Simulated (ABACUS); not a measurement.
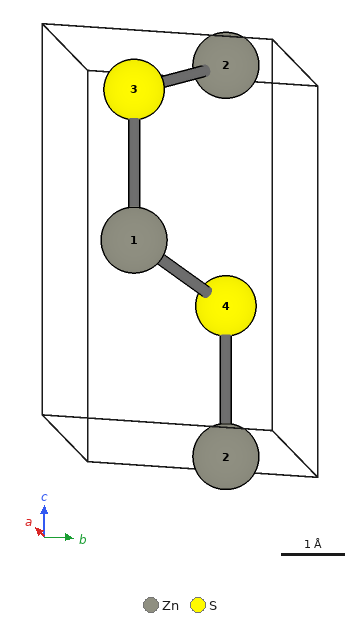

Figure 1. The structure (ball-and-stick view of the cell of the calculation, seen at an oblique angle; atoms are numbered from 1 in the order of the input). An atom can appear more than once, as a periodic image. Near neighbours in the periodic cell (some may lie outside the picture): Zn has 4 S at 2.36 to 2.45 Å; S has 4 Zn at 2.36 to 2.45 Å.

**Single-point calculation at one volume of an equation of state of ZnS (part 1 of 2)**

ZnS (4 atoms in the cell), computed with Kohn-Sham DFT of a periodic cell, PBEsol, PseudoDojo NC SR 0.4.1 PBEsol standard, no spin polarisation (ABACUS 3.10.1).

The structure derives from an entry of the Crystallography Open Database. It belongs to a series of runs on one base structure; here: volume scaled by 1.06.

Log:
```
ABACUS v3.10.1

               Atomic-orbital Based Ab-initio Computation at UStc

 ------------------------------------------------------------------------------------

 READING GENERAL INFORMATION
                           global_out_dir = OUT.ZnS/
                           global_in_card = INPUT
                               pseudo_dir = ./
                              orbital_dir =
                                    DSIZE = 4
                                    GSIZE = 1

 READING UNITCELL INFORMATION
                                    ntype = 2
                  lattice constant (Bohr) = 1.88973
              lattice constant (Angstrom) = 1

 READING ATOM TYPE 1
                               atom label = Zn
                      L=0, number of zeta = 1
                      L=1, number of zeta = 1
                      L=2, number of zeta = 1
             number of atom for this type = 2

 READING ATOM TYPE 2
                               atom label = S
                      L=0, number of zeta = 1
                      L=1, number of zeta = 1
                      L=2, number of zeta = 1
             number of atom for this type = 2

                        TOTAL ATOM NUMBER = 4
DIRECT COORDINATES
    atom                   x                   y                   z     mag                  vx                  vy                  vz
taud_Zn1            0.6666666667        0.3333333333        0.5000000000  0.0000        0.0000000000        0.0000000000        0.0000000000
taud_Zn2            0.3333333333        0.6666666667        0.0000000000  0.0000        0.0000000000        0.0000000000        0.0000000000
taud_S1            0.6666666667        0.3333333333        0.8850000000  0.0000        0.0000000000        0.0000000000        0.0000000000
taud_S2            0.3333333333        0.6666666667        0.3850000000  0.0000        0.0000000000        0.0000000000        0.0000000000

                          Volume (Bohr^3) = 560.89
                             Volume (A^3) = 83.1152

 Lattice vectors: (Cartesian coordinate: in unit of a_0)
             +3.88574                  +0                  +0
             -1.94287            +3.36515                  +0
                   +0                  +0            +6.35627
 Reciprocal vectors: (Cartesian coordinate: in unit of 2 pi/a_0)
            +0.257351           +0.148582                  -0
                   -0           +0.297163                  -0
                   +0                  -0           +0.157325
 The esolver type has been set to : ksdft_pw

                PAO radial cut off (Bohr) = 7

 Read in pseudopotential file is Zn.upf
                     pseudopotential type = NC
          exchange-correlation functional = PBESOL
                 nonlocal core correction = 1
                        valence electrons = 20
                                     lmax = 2
                           number of zeta = 4
                     number of projectors = 6
                           L of projector = 0
                           L of projector = 0
                           L of projector = 1
                           L of projector = 1
                           L of projector = 2
                           L of projector = 2
                PAO radial cut off (Bohr) = 7

 Read in pseudopotential file is S.upf
                     pseudopotential type = NC
          exchange-correlation functional = PBESOL
                 nonlocal core correction = 1
                        valence electrons = 6
                                     lmax = 2
                           number of zeta = 2
                     number of projectors = 6
                           L of projector = 0
                           L of projector = 0
                           L of projector = 1
                           L of projector = 1
                           L of projector = 2
                           L of projector = 2
     initial pseudo atomic orbital number = 28

 SETUP THE ELECTRONS NUMBER
            electron number of element Zn = 20
      total electron number of element Zn = 40
             electron number of element S = 6
       total electron number of element S = 12
            AUTOSET number of electrons:  = 52
                           occupied bands = 26
                                   NBANDS = 32
                                   NLOCAL = 36

%%%%%%%%%%%%%%%%%%%%%%%%%%%%%%%%%%%%%%%%%%%%%%%%%%%%%%%%%%%%%%%%%%%%%%%%%%%%%%%%%%%%%%%%%%%%%%%%%%%%%%%%%%
 Warning: the number of valence electrons in pseudopotential > 12 for Zn: [Ar] 3d10 4s2
 Pseudopotentials with additional electrons can yield (more) accurate outcomes, but may be less efficient.
 If you're confident that your chosen pseudopotential is appropriate, you can safely ignore this warning.
%%%%%%%%%%%%%%%%%%%%%%%%%%%%%%%%%%%%%%%%%%%%%%%%%%%%%%%%%%%%%%%%%%%%%%%%%%%%%%%%%%%%%%%%%%%%%%%%%%%%%%%%%%

 SETUP THE PLANE WAVE BASIS
 energy cutoff for charge/potential (unit:Ry) = 336
            fft grid for charge/potential = [ 45, 45, 72 ]
                        fft grid division = [ 1, 1, 1 ]
        big fft grid for charge/potential = [ 45, 45, 72 ]
                                     nbxx = 145800
                                     nrxx = 145800

 SETUP PLANE WAVES FOR CHARGE/POTENTIAL
                    number of plane waves = 58367
                         number of sticks = 1261

 PARALLEL PW FOR CHARGE/POTENTIAL
     PROC   COLUMNS(POT)             PW
        1           1261          58367
 --------------- sum -------------------
        1           1261          58367
                            number of |g| = 2650
                                  max |g| = 30.3932
                                  min |g| = 0

----------- Double Check Mixing Parameters Begin ------------
mixing_type: broyden
mixing_beta: 0.7
mixing_gg0: 1
mixing_gg0_min: 0.1
mixing_ndim: 8
----------- Double Check Mixing Parameters End ------------

 LATTICE VECTORS: (CARTESIAN COORDINATE: IN UNIT OF A0)
             +3.88574                  +0                  +0
             -1.94287            +3.36515                  +0
                   +0                  +0            +6.35627
                       right hand lattice = 1
                                   NORM_A = 3.88574
                                   NORM_B = 3.88574
                                   NORM_C = 6.35627
                           ALPHA (DEGREE) = 90
                           BETA  (DEGREE) = 90
                           GAMMA (DEGREE) = 120

 The lattice vectors have been changed (STRU_SIMPLE.cif)

(for optimal symmetric configuration:)
                             BRAVAIS TYPE = 4
                     BRAVAIS LATTICE NAME = 04. Hexagonal cell
                                    ibrav = 4
                                    IBRAV = 4
                                  BRAVAIS = HEXAGONAL CELL
                       LATTICE CONSTANT A = 3.88574
                                C/A RATIO = 1.63579
Original cell was already a primitive cell.
                        ROTATION MATRICES = 24
              PURE POINT GROUP OPERATIONS = 6
                   SPACE GROUP OPERATIONS = 12
                                       C2 = 0
                                       C3 = 2
                                       C4 = 0
                                       C6 = 0
                                       S1 = 3
                                       S3 = 0
                                       S4 = 0
                                       S6 = 0
                              POINT GROUP = C_3v
                                       C2 = 1
                                       C3 = 2
                                       C4 = 0
                                       C6 = 2
                                       S1 = 6
                                       S3 = 0
                                       S4 = 0
                                       S6 = 0
               POINT GROUP IN SPACE GROUP = C_6v

 SETUP K-POINTS
                                    nspin = 1
                   Input type of k points = Monkhorst-Pack(Gamma)
                                   nkstot = 320
                       right hand lattice = 1
(for reciprocal lattice: )
                             BRAVAIS TYPE = 4
                     BRAVAIS LATTICE NAME = 04. Hexagonal cell
                                    ibrav = 4
                       right hand lattice = 1
(for k-lattice: )
                             BRAVAIS TYPE = 4
                     BRAVAIS LATTICE NAME = 04. Hexagonal cell
                                    ibrav = 4
                       right hand lattice = 1
                        ROTATION MATRICES = 24
                               nkstot_ibz = 30
K-POINTS REDUCTION ACCORDING TO SYMMETRY
     IBZ    DIRECT_X    DIRECT_Y    DIRECT_Z  WEIGHT  ibz2bz
       1  0.00000000  0.00000000  0.00000000  0.0031       0
       2 -0.12500000  0.12500000  0.00000000  0.0187       1
       3 -0.25000000  0.25000000  0.00000000  0.0187       2
       4 -0.37500000  0.37500000  0.00000000  0.0187       3
       5  0.50000000  0.50000000  0.00000000  0.0094       4
       6 -0.12500000  0.25000000  0.00000000  0.0187       9
       7 -0.25000000  0.37500000  0.00000000  0.0375      10
       8  0.50000000  0.37500000  0.00000000  0.0375      11
       9  0.50000000  0.25000000  0.00000000  0.0187      18
      10  0.37500000  0.37500000  0.00000000  0.0187      19
      11  0.00000000  0.00000000  0.20000000  0.0063      64
      12 -0.12500000  0.12500000  0.20000000  0.0375      65
      13 -0.25000000  0.25000000  0.20000000  0.0375      66
      14 -0.37500000  0.37500000  0.20000000  0.0375      67
      15  0.50000000  0.50000000  0.20000000  0.0187      68
      16 -0.12500000  0.25000000  0.20000000  0.0375      73
      17 -0.25000000  0.37500000  0.20000000  0.0750      74
      18  0.50000000  0.37500000  0.20000000  0.0750      75
      19  0.50000000  0.25000000  0.20000000  0.0375      82
      20  0.37500000  0.37500000  0.20000000  0.0375      83
      21  0.00000000  0.00000000  0.40000000  0.0063     128
      22 -0.12500000  0.12500000  0.40000000  0.0375     129
      23 -0.25000000  0.25000000  0.40000000  0.0375     130
      24 -0.37500000  0.37500000  0.40000000  0.0375     131
      25  0.50000000  0.50000000  0.40000000  0.0187     132
      26 -0.12500000  0.25000000  0.40000000  0.0375     137
      27 -0.25000000  0.37500000  0.40000000  0.0750     138
      28  0.50000000  0.37500000  0.40000000  0.0750     139
      29  0.50000000  0.25000000  0.40000000  0.0375     146
      30  0.37500000  0.37500000  0.40000000  0.0375     147

                               nkstot now = 30
[... K-POINTS DIRECT COORDINATES: 30 rows ...]

           k-point number in this process = 8
       minimum distributed K point number = 7
[... stars of the k points ...]

[... K-POINTS CARTESIAN COORDINATES: 8 rows ...]

[... K-POINTS DIRECT COORDINATES: 8 rows ...]

 SETUP PLANE WAVES FOR WAVE FUNCTIONS
     energy cutoff for wavefunc (unit:Ry) = 84
              fft grid for wave functions = [ 45, 45, 72 ]
                    number of plane waves = 9525
                         number of sticks = 367

 PARALLEL PW FOR WAVE FUNCTIONS
     PROC   COLUMNS(POT)             PW
        1            367           9525
 --------------- sum -------------------
        1            367           9525

 SETUP NONLOCAL PSEUDOPOTENTIALS IN PLANE WAVE BASIS
 Zn non-local projectors:
 projector 1 L=0
 projector 2 L=0
 projector 3 L=1
 projector 4 L=1
 projector 5 L=2
 projector 6 L=2
 S non-local projectors:
 projector 1 L=0
 projector 2 L=0
 projector 3 L=1
 projector 4 L=1
 projector 5 L=2
 projector 6 L=2
      TOTAL NUMBER OF NONLOCAL PROJECTORS = 72

 Init Non-Local PseudoPotential table :
 Init Non-Local-Pseudopotential done.

                                     npwx = 7367

 Make real space PAO into reciprocal space.
       max mesh points in Pseudopotential = 701
     dq(describe PAO in reciprocal space) = 0.01
                                    max q = 1104

 number of pseudo atomic orbitals for Zn is 4
WARNING: norm of atomic wavefunction # 3 of atomic type Zn is 0.999997, renormalized
WARNING: norm of atomic wavefunction # 4 of atomic type Zn is 0.998493, renormalized

 number of pseudo atomic orbitals for S is 2
WARNING: norm of atomic wavefunction # 1 of atomic type S is 0.999996, renormalized
WARNING: norm of atomic wavefunction # 2 of atomic type S is 0.999702, renormalized

 -------------------------------------------
 SELF-CONSISTENT
 -------------------------------------------
                                 init_chg = atomic

 PW ALGORITHM --------------- ION=   1  ELEC=   1--------------------------------

 Notice: Threshold on eigenvalues was too large.
 hsover_error=0.52 > DRHO=0.187641
 Origin diag ethr = 0.01
 New diag ethr = 0.000360849

 Density error is 0.190102449562
                          Error Threshold = 0.000360848600209
----------------------------------------------------------
     Energy           Rydberg                 eV
----------------------------------------------------------
 E_KohnSham     -879.9027756584      -11971.6914349704
 E_Harris       -888.2456122959      -12085.2015507232
 E_Fermi        0.5192799236         7.0651658181
----------------------------------------------------------

 PW ALGORITHM --------------- ION=   1  ELEC=   2--------------------------------

 Density error is 0.0445374080366
                          Error Threshold = 0.000365581633772
----------------------------------------------------------
     Energy           Rydberg                 eV
----------------------------------------------------------
 E_KohnSham     -879.9548848107      -11972.4004163593
 E_Harris       -874.6051717578      -11899.6138361744
 E_Fermi        0.5507189457         7.4929156583
----------------------------------------------------------

 PW ALGORITHM --------------- ION=   1  ELEC=   3--------------------------------

 Density error is 0.0013277224419
                          Error Threshold = 8.56488616089e-05
----------------------------------------------------------
     Energy           Rydberg                 eV
----------------------------------------------------------
 E_KohnSham     -879.9648998320      -11972.5366777146
 E_Harris       -880.6118974861      -11981.3395324026
 E_Fermi        0.5461658459         7.4309675572
----------------------------------------------------------

 PW ALGORITHM --------------- ION=   1  ELEC=   4--------------------------------

 Density error is 8.31061086745e-05
                          Error Threshold = 2.55331238827e-06
----------------------------------------------------------
     Energy           Rydberg                 eV
----------------------------------------------------------
 E_KohnSham     -879.9651171493      -11972.5396344683
 E_Harris       -879.7972156987      -11970.2552180378
 E_Fermi        0.5460538243         7.4294434250
----------------------------------------------------------

 PW ALGORITHM --------------- ION=   1  ELEC=   5--------------------------------
```

The command was `OMP_NUM_THREADS=1 mpirun -np 4 abacus > log`.
